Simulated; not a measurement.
## Single-point calculation of GeSi₁₅O₃₂ (part 1 of 2)

- system: GeSi₁₅O₃₂ (defect cell, 48 atoms in the cell)
- method: DFT PBE, scalar-relativistic, plane waves, PAW, spin-polarised

The structure derives from an entry of the Crystallography Open Database.

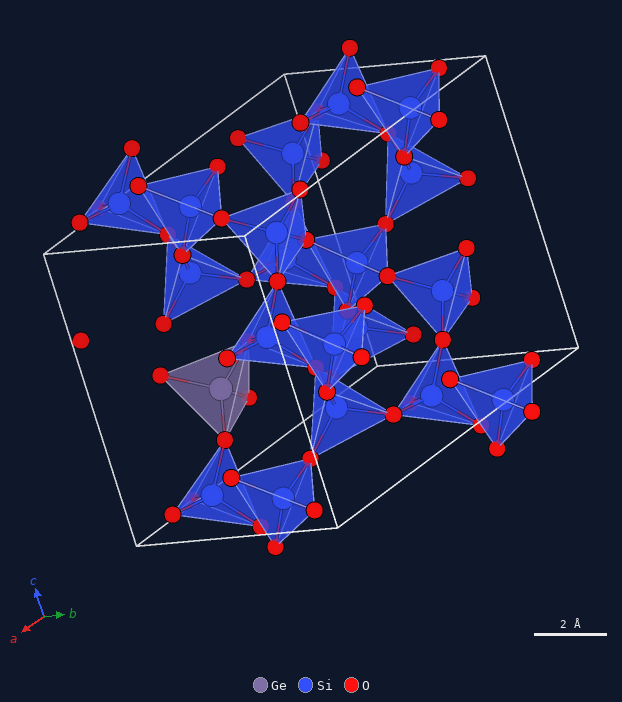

Figure 1. The structure (polyhedral view of the cell of the calculation, seen at an oblique angle; polyhedra are completed across the faces of the cell). An atom can appear more than once, as a periodic image.

## Summary

| quantity | value |
| --- | --- |
| outcome | converged |
| electrons treated | 266 |
| free energy | −32039.9258 eV |
| Fermi energy | 4.983 eV |
| gap on the k-point mesh | 5.24 eV |
| net moment of the cell | 0.00 μB |
| integrated absolute moment | 0.00 μB |
| largest force (length of the vector) | 0.046 eV/Å |
| hardware | 4 threads of AMD EPYC (Zen 5), 32 GiB of memory available, shared host |
| wall time | 2.4 min (CPU time 9.4 min) |
| peak memory | 3.2 GiB |

## Remarks

The program warns: starting moments were lost or changed.

## Input
```yaml
crystal:
  lattice:
    - [-4.9329, 4.9329, 6.4645]
    - [4.9329, -4.9329, 6.4645]
    - [4.9329, 4.9329, -6.4645]
  atoms:
    - { symbol: Ge, position: [0.6595827883, 0.1595722776, 0.3189162485], spin: 0.2 }
    - { symbol: Si, position: [0.1570112806, 0.6570301155, 0.3139192768] }
    - { symbol: Si, position: [0.1646437705, 0.1567470379, 0.8206566478] }
    - { symbol: Si, position: [0.6562525989, 0.664003234, 0.8206740104] }
    - { symbol: Si, position: [0.781274905, 0.4681225337, -0.0003333751] }
    - { symbol: Si, position: [0.2804451259, 0.9607890905, -0.002523452] }
    - { symbol: Si, position: [0.2816370366, 0.4664926094, 0.4988674892] }
    - { symbol: Si, position: [0.792650363, 0.9677340109, 0.5039901423] }
    - { symbol: Si, position: [0.0919288351, 0.0918616721, 0.1835706849] }
    - { symbol: Si, position: [0.5929721595, 0.5929730586, 0.1858741848] }
    - { symbol: Si, position: [0.5922639642, 0.0923936203, 0.6790493042] }
    - { symbol: Si, position: [0.0871011066, 0.5868157182, 0.6790936669] }
    - { symbol: Si, position: [0.7172579128, 0.0367704303, -0.0026071353] }
    - { symbol: Si, position: [0.2184336133, 0.5315297494, -0.0004195858] }
    - { symbol: Si, position: [0.2175645718, 0.0326386674, 0.4989796923] }
    - { symbol: Si, position: [0.7116712224, 0.5364354492, 0.5040786262] }
    - { symbol: O, position: [0.0817769719, 0.0363837161, 0.3178828973] }
    - { symbol: O, position: [0.5802937907, 0.5373304608, 0.3189968178] }
    - { symbol: O, position: [0.5823416553, 0.0300286419, 0.8081306297] }
    - { symbol: O, position: [0.0827687595, 0.530103437, 0.8145694796] }
    - { symbol: O, position: [0.64795946, 0.3500579648, 0.4647690309], spin: 0.2 }
    - { symbol: O, position: [0.1589165781, 0.8419425461, 0.4497811604] }
    - { symbol: O, position: [0.1651122662, 0.3417112209, 0.9547868801] }
    - { symbol: O, position: [0.6597646573, 0.8499066266, 0.9587128225] }
    - { symbol: O, position: [0.4612869353, -0.0040105174, 0.1769730558], spin: 0.2 }
    - { symbol: O, position: [0.9664549133, 0.5150737741, 0.1810974188] }
    - { symbol: O, position: [0.9748448697, 0.0120234989, 0.688050072] }
    - { symbol: O, position: [0.4656809043, 0.521342322, 0.6870643222] }
    - { symbol: O, position: [0.6400665752, 0.4567244875, 0.049084704] }
    - { symbol: O, position: [0.1380156561, 0.9549185983, 0.0460767247] }
    - { symbol: O, position: [0.1356215686, 0.4540525413, 0.5415123525] }
    - { symbol: O, position: [0.6453020604, 0.9623411431, 0.5453703997] }
    - { symbol: O, position: [0.8170161367, 0.1147464053, 0.4645973903], spin: 0.2 }
    - { symbol: O, position: [0.2911455379, 0.6080102596, 0.4497063479] }
    - { symbol: O, position: [0.2992253014, 0.1088853588, 0.9586679502] }
    - { symbol: O, position: [0.7897979141, 0.6130832306, 0.9547518971] }
    - { symbol: O, position: [0.7157935232, 0.1810741321, 0.176792818], spin: 0.2 }
    - { symbol: O, position: [0.2144991559, 0.6660189365, 0.1808611993] }
    - { symbol: O, position: [0.2217368605, 0.1659538789, 0.6871925826] }
    - { symbol: O, position: [0.7136048015, 0.6761835254, 0.6882157619] }
    - { symbol: O, position: [0.9082992876, 0.0912331387, 0.0460603704] }
    - { symbol: O, position: [0.4091207436, 0.5925681084, 0.0492173081] }
    - { symbol: O, position: [0.4062019559, 0.0876929097, 0.5415493931] }
    - { symbol: O, position: [0.9004140384, 0.5833111883, 0.5455193056] }
    - { symbol: O, position: [0.2363642007, 0.2816642065, 0.3177899803] }
    - { symbol: O, position: [0.7387310423, 0.7817311036, 0.3188193578] }
    - { symbol: O, position: [0.7320850208, 0.2845840314, 0.8146678821] }
    - { symbol: O, position: [0.2262592223, 0.7782095141, 0.8083592683] }
magnetization:
  spin_polarized: true
basis:
  ecutwfc: 420
  fft_grid_basis: typed
kpoints:
  mp_grid: { grid: [2, 2, 2] }
hamiltonian:
  xc: pbe
  pseudopotentials: { kind: paw }
scf:
  occupations: { method: gaussian, width: 0.05 }
output:
  forces: true
  stress: false
  eigenvalues: true
  bader: true
  write_density: true
  volumetric_format: npy
  populations: true
```

Run as:
```bash
dft run input.yaml --threads 4 --pin off --max-ram 10240MiB --backend cpu --events-out ev --progress --plain --runs-dir out
```

## The program's output
```
Engine: dft, x86_64-unknown-linux-gnu
Pseudopotentials: kind: paw
Pseudopotential: Ge, paw, valence charge 14, recommended cutoff 420 eV (normal), Ge.paw
Pseudopotential: Si, paw, valence charge 4, recommended cutoff 420 eV (normal), Si.paw
Pseudopotential: O, paw, valence charge 6, recommended cutoff 420 eV (normal), O.paw
Functional definition: PBE
  parameter kappa = 0.804
  parameter beta = 0.06672455060314922
  exchange = pbe_x(kappa = kappa, mu = beta*pi^2/3)
  correlation = pbe_c(beta = beta)
Crystal: 48 atoms, lattice volume = 629.216 Å³
Basis set: ecut = 420 eV, 12345 PW (Γ), exchange–correlation on 128×128×128 points (8 copies of the dense FFT grid, shifted against one another)
Bands: 182, of which v1, the nominal top of the filled ones, is band 133 counted from 1 (132 counted from 0)
Symmetry: 1 space group operations
Space group: P1 (ITA 1), of the structure as read, at distance tolerance 8.6e-5 Å
Magnetic group: BNS 1.1 (UNI 1), of the structure as read, at distance tolerance 8.6e-5 Å
k-points: 8
Non-local potential: Ge, projectors of the file, l = 0: 2, l = 1: 2, l = 2: 3, l = 3: 1
Non-local potential: Si, projectors of the file, l = 0: 2, l = 1: 2, l = 2: 2
Non-local potential: O, projectors of the file, l = 0: 2, l = 1: 2, l = 2: 1
PAW form: soft (Blöchl's): semilocal exchange-correlation on the pseudo side does not see the compensation charge
PAW one-centre angular grid: Ge, 590 points (default); XC on 64 Gauss nodes
PAW one-centre angular grid: Si, 110 points (default); XC on 64 Gauss nodes
PAW one-centre angular grid: O, 110 points (default); XC on 64 Gauss nodes
Initial density: superposition of atomic densities (chi_scale 0.1, normalization cell, long waves kept (reshape's long-wave potential 0.31 eV rms))
Starting moments: Σ|m| = 1 μB on 5 of 48 sites
Initial wavefunctions: pseudopotential atomic-orbital guess
Functional: x = pbe(κ = 0.804, μ = 0.2195149727645171), c = pbe(β = 0.06672455060314922)
SCF iter   1: F=—  HF=-32065.291555 eV  |F-HF|=—  |Δ(HF+E_count)|=         —  Δρ=6.39e-2 (↑6.02e-2 ↓6.39e-2)  dr2=8.70e1  dr2_m=2.01e-1  M=0.000 μB ∫|m|=0.140 μB  β_m=0.30  ethr=3.10e-3  ⟨swp⟩=6.6  Hψ=13368  notcnv=0  defer=150
preconditioner: auto → Resta (q_TF=auto, 2.364 Å⁻¹)  ε∞=2.8  [insulator: Δε(μ)=5.376 eV  Ē_g=17.686 eV  σ=0.050 eV  W_gap=1.00  n_scr=152 (ndim 8)  ℏωp=23.7 eV  f_vac=0.038  D(μ)=0.00/eV (n_scr^D=0)  ε∞_Penn≈2.8]
spin=Collinear: Resta preconditioning applied to the charge; magnetization (m = ρ↑ − ρ↓) channel mixes plain (no charge-response kernel on spin).
SCF iter   2: F=—  HF=-32044.280044 eV  |F-HF|=—  |Δ(HF+E_count)|=    2.10e1  Δρ=3.08e-2 (↑2.82e-2 ↓3.08e-2)  dr2=1.95e1  dr2_m=1.02e-1  M=0.000 μB ∫|m|=0.109 μB  β_m=0.30  ethr=3.10e-3  ⟨swp⟩=3.0  Hψ=5665  notcnv=0  defer=694
SCF iter   3: F=—  HF=-32039.969232 eV  |F-HF|=—  |Δ(HF+E_count)|=    4.31e0  Δρ=1.61e-2 (↑1.57e-2 ↓1.61e-2)  dr2=2.79e0  dr2_m=5.30e-2  M=0.000 μB ∫|m|=0.090 μB  β_m=0.30  ethr=3.10e-3  ⟨swp⟩=3.4  Hψ=4620  notcnv=0  defer=694
SCF iter   4: F=—  HF=-32039.846783 eV  |F-HF|=—  |Δ(HF+E_count)|=   1.22e-1  Δρ=3.03e-3 (↑3.03e-3 ↓2.48e-3)  dr2=6.41e-2  dr2_m=2.74e-2  M=0.000 μB ∫|m|=0.069 μB  β_m=0.30  ethr=1.05e-3  ⟨swp⟩=4.0  Hψ=5660  notcnv=0  defer=674
SCF iter   5: F=—  HF=-32039.882538 eV  |F-HF|=—  |Δ(HF+E_count)|=   3.58e-2  Δρ=2.28e-3 (↑2.28e-3 ↓1.82e-3)  dr2=2.98e-2  dr2_m=1.44e-2  M=0.000 μB ∫|m|=0.055 μB  β_m=0.30  ethr=2.41e-5  ⟨swp⟩=2.0  Hψ=2318  notcnv=0  defer=674
SCF iter   6: F=—  HF=-32039.921156 eV  |F-HF|=—  |Δ(HF+E_count)|=   3.86e-2  Δρ=1.27e-3 (↑1.13e-3 ↓1.27e-3)  dr2=1.61e-3  dr2_m=7.70e-3  M=0.000 μB ∫|m|=0.042 μB  β_m=0.30  ethr=1.12e-5  ⟨swp⟩=2.0  Hψ=4476  notcnv=0  defer=674
SCF iter   7: F=—  HF=-32039.923322 eV  |F-HF|=—  |Δ(HF+E_count)|=   2.17e-3  Δρ=8.64e-4 (↑8.54e-4 ↓8.64e-4)  dr2=3.58e-4  dr2_m=4.14e-3  M=0.000 μB ∫|m|=0.033 μB  β_m=0.30  ethr=6.05e-7  ⟨swp⟩=2.0  Hψ=4196  notcnv=0  defer=674
Mixer restart at iter 7: flushing history
spin-set hold released at iteration 7 (site moments contracting): the magnetisation degrees of freedom join the quasi-Newton model from the next iteration; the mixer history was flushed
SCF iter   8: F=—  HF=-32039.924119 eV  |F-HF|=—  |Δ(HF+E_count)|=   7.98e-4  Δρ=6.33e-4 (↑6.33e-4 ↓6.31e-4)  dr2=1.95e-4  dr2_m=2.24e-3  M=0.000 μB ∫|m|=0.026 μB  β_m=0.65  ethr=1.35e-7  ⟨swp⟩=2.3  Hψ=3572  notcnv=0  defer=674
SCF iter   9: F=—  HF=-32039.925221 eV  |F-HF|=—  |Δ(HF+E_count)|=   1.10e-3  Δρ=6.15e-5 (↑3.41e-5 ↓6.15e-5)  dr2=1.15e-5  dr2_m=1.16e-5  M=0.000 μB ∫|m|=0.004 μB  β_m=0.79  ethr=7.35e-8  ⟨swp⟩=2.8  Hψ=4571  notcnv=0  defer=674
SCF iter  10: F=—  HF=-32039.925820 eV  |F-HF|=—  |Δ(HF+E_count)|=   5.99e-4  Δρ=3.54e-5 (↑3.54e-5 ↓1.06e-5)  dr2=8.95e-6  dr2_m=1.11e-6  M=0.000 μB ∫|m|=0.001 μB  β_m=0.74  ethr=4.34e-9  ⟨swp⟩=2.4  Hψ=5164  notcnv=0  defer=674
SCF iter  11: F=—  HF=-32039.925820 eV  |F-HF|=—  |Δ(HF+E_count)|=  3.86e-10  Δρ=6.43e-6 (↑2.58e-6 ↓6.43e-6)  dr2=3.38e-7  dr2_m=5.68e-8  M=0.000 μB ∫|m|=0.000 μB  β_m=0.74  ethr=3.37e-9  ⟨swp⟩=2.0  Hψ=4360  notcnv=0  defer=674
SCF iter  12: F=—  HF=-32039.925820 eV  |F-HF|=—  |Δ(HF+E_count)|=   1.73e-7  Δρ=9.61e-7 (↑9.61e-7 ↓9.50e-7)  dr2=2.57e-8  dr2_m=4.86e-10  M=0.000 μB ∫|m|=0.000 μB  β_m=0.71  ethr=3.76e-11  ⟨swp⟩=15.6  Hψ=18174  notcnv=0
SCF iter  13: F=—  HF=-32039.925820 eV  |F-HF|=—  |Δ(HF+E_count)|=   7.23e-9  Δρ=5.12e-7 (↑4.71e-7 ↓5.12e-7)  dr2=5.46e-9  dr2_m=3.61e-10  M=0.000 μB ∫|m|=0.000 μB  β_m=0.81  ethr=9.65e-12  ⟨swp⟩=3.0  Hψ=7224  notcnv=0
SCF iter  14: F=-32039.925820 eV  HF=-32039.925820 eV  |F-HF|=1.82e-11  |Δ(HF+E_count)|=   4.33e-9  Δρ=2.06e-7 (↑2.06e-7 ↓2.06e-7)  dr2=9.90e-10  dr2_m=3.87e-11  M=0.000 μB ∫|m|=0.000 μB  ethr=2.05e-12  ⟨swp⟩=2.2  Hψ=5498  notcnv=0
SCF 1 converged in 14 iterations: F = -32039.925820 eV  dr2 = 9.90e-10
  greatest PAW one-centre occupation: 0.999 electrons in one spin orbital (limit 2), on the Ge atom at site 0 (counted from 0), in its partial waves of l = 2
```

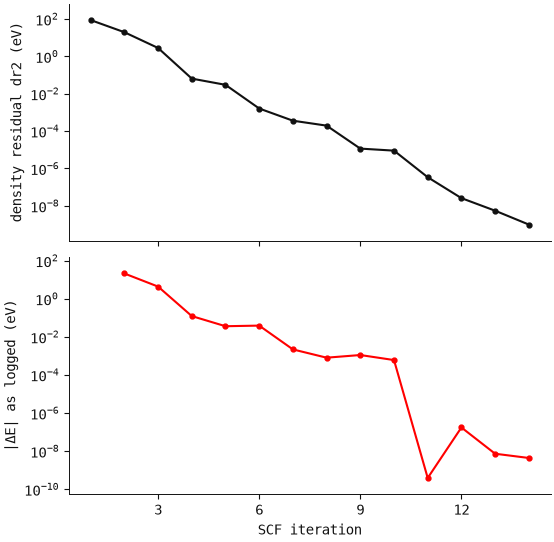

Figure 2. Convergence of the self-consistent field: density residual dr2 and size of the energy change against the SCF iteration. The residual falls at every step.

```
WARN: the starting moments were not kept: the SCF closed with an absolute magnetisation of 6.6e-6 μB, where they sum to 1 μB in size (5 sites). That is at most 0.1 of that sum. Measured as dr2_m measures the in/out step, that magnetisation stands 5.2e-12 eV from none, at or under the dr2_threshold of 1.0e-7 eV: it is no larger than a step whose dr2_m would equal this threshold. The system may hold no moment; this SCF shows only that its start led to no more than that. To try another start: raise the starting moments (crystal.atoms[].spin, magnetization.per_species, magnetization.initial_magnetization, or on a non-collinear deck that types none of these the spinor_matrix: blocks that start its atoms; where the total moment is fixed, keep their sum and leave initial_magnetization as it is; typed ones take the place of any that the run laid by itself, positive ones on a crystal's lanthanoids without a Hubbard term where scf.initial_density.shell_occupations: [] is typed) or, if the notice of its spin-set hold's release reads "site moments contracting" or "site moments show no strong build", lengthen the hold (scf.mixing.spin_hold: { on: { confirm: 4 } }). Each may lead to a state that holds a moment. A second SCF, from the converged charge density, with the starting moments and any scf.initial_density.shell_occupations laid on it anew, would have followed, and was not run: the deck does not ask for one (magnetization.retry_lost_moments is false, the default). To let it run, set magnetization.retry_lost_moments: true and run the deck again, where that key's refused combinations let it; where memory then withholds it, that run's warning says so.
SCF converged after 14 iterations
Magnetization: 0.0000 μB (133.0000 up, 133.0000 down)
Absolute magnetization: 0.0000 μB (∫|ρ↑−ρ↓|, with the PAW one-centre terms)
Spin contamination: 0.0000 ħ² per cell (⟨S²⟩ above its minimum at these occupations)
Per-site moments (μB) at R_I (Å): [(8.030393969190557e-8, 0.7216531357141327), (3.2080986561573817e-10, 0.6698218845027182), (1.7646469524730872e-9, 0.6705011953164385), (1.8325097177967876e-9, 0.6704271016355577), (1.5310384714383607e-9, 0.670134814423244), (-4.529472125018949e-9, 0.6699464917748302), (1.3399660984017883e-9, 0.6702881773592482), (-5.21424444606005e-9, 0.6700818798645063), (2.1047891882828657e-9, 0.67039404063036), (1.1067597060151568e-9, 0.6704002412589857), (4.409003375709107e-9, 0.669634543670082), (4.376885483682065e-9, 0.6696416234697525), (-4.650961843046173e-9, 0.6699156367236336), (1.4829249334254986e-9, 0.6700764945369978), (1.2991502542572969e-9, 0.6702859052072142), (-5.7563382443430845e-9, 0.6700741408006403), (-2.396488442809935e-8, 0.6707610747548423), (3.737807343403397e-8, 0.6706340107979382), (3.797886897599853e-8, 0.6699156367236336), (-2.9461104637982187e-8, 0.6700764945369978), (-5.784137452399005e-7, 0.6732888382062523), (-6.858685115403728e-9, 0.6698218845027182), (-8.8449144407666e-9, 0.6705011953164385), (1.9774493343765645e-8, 0.6721565137680501), (-6.502469152363792e-7, 0.6722753267373248), (-8.318315126268583e-9, 0.6701430585840845), (5.1130633602095704e-8, 0.6714374834813444), (-1.0171374381847656e-8, 0.6706651237532005), (-1.3109472230577928e-8, 0.6704078730839972), (3.830464289250099e-8, 0.67039404063036), (-1.7189442433317288e-8, 0.6701661328022847), (-1.1540614991415444e-8, 0.669634543670082), (-5.849192980527938e-7, 0.6732808328261982), (-6.836537939028673e-9, 0.6698761793940327), (2.0374131041835893e-8, 0.6721485627124881), (-9.019005429691902e-9, 0.6704271016355577), (-6.486959883592399e-7, 0.6722950307148512), (-8.433371697080925e-9, 0.6701537646749501), (-9.97736559485296e-9, 0.670636127771294), (5.0083524035459507e-8, 0.6714729909266413), (3.816228568480364e-8, 0.6704110360633315), (-1.2719248427841284e-8, 0.6704002412589857), (-1.7013851537268758e-8, 0.670158918233048), (-1.2854398153684697e-8, 0.6696416234697525), (-2.355885662012437e-8, 0.6707415775415446), (3.790940084688353e-8, 0.6706173156904637), (-2.9322639911871203e-8, 0.670134814423244), (3.935819648220236e-8, 0.6699464917748302)]
Free energy (F): -32039.925820 eV
Harris-Foulkes:  -32039.925820 eV  (|F-HF|=1.82e-11)
Internal energy: -32039.925820 eV  (E = F + TS)
E sigma→0 (E₀):  -32039.925820 eV
Fermi energy:    4.983192 eV
--- Per-component energies (eV) ---
  E_band       = -1358.469866
  E_kinetic    = 6492.774668
  E_local      = -19352.488178  (includes V_loc(G=0)·N_el)
  E_nonlocal   = 2323.753201
  E_hartree    = 7263.228161
  E_xc         = -3285.940314
  E_vxc        = -3807.990279  (∫ρ·V_xc dr)
  E_paw        = -14808.658536  (= ΣΔE_a)
  E_vpaw       = -1541.058267  (= ΣTr[D̂ρ^β])
  E_aug_tail   = 0.082853  (compensation charges beyond the density's cutoff)
  E_ewald      = -10672.677675
  E_smearing   = -0.000000  (= −TS)
  E_closure    = -0.000000  (closes the sum)
  Σ components = -32039.925820   (vs F -32039.925820, Δ=0.00e0)
```
